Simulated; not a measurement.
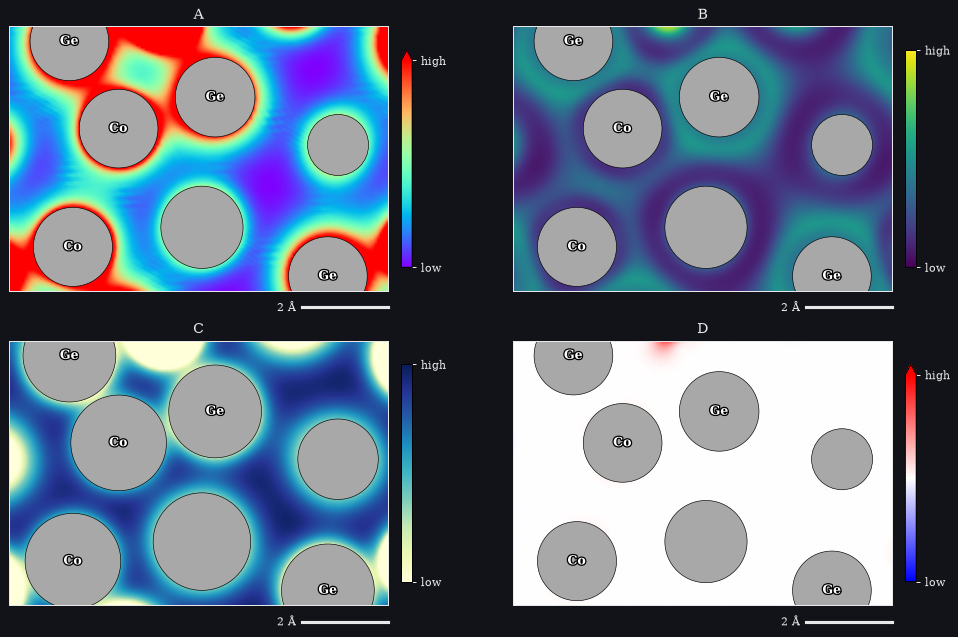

CeCo₂Ge₂: 4 fields on the (111) plane of the conventional cell, with unlabelled colour scales. Grey discs cover the atomic cores.

Space group P1; a structure from a database of computed crystals, not necessarily the ambient phase; changed on purpose from its base cell (atoms moved at random by about 0.05 A); computed pressure about −4 GPa in this cell; the SCF solution may not be the lowest one; no Hubbard U on the f states and no spin–orbit coupling; the program warned that a starting moment wasn't kept; spin-polarised.

Method: Kohn-Sham DFT of a periodic cell, PBEsol, built-in PAW.

> Which field does each panel show? The fields are: electron localisation function, electrostatic potential energy of an electron, spin density and valence pseudo-density.

Panel A: valence pseudo-density. Panel B: electron localisation function. Panel C: electrostatic potential energy of an electron (low next to the atoms, rising into the space between them). Panel D: spin density (confined to the magnetic sites and close to zero elsewhere).

Run time: the PBEsol single point behind this (5 atoms in its input) took 11 min of wall time on 2 threads of Intel Xeon Platinum 8259CL (Skylake/Cascade Lake), with a peak memory of 2.8 GiB. The host was shared, and the program was a development build.
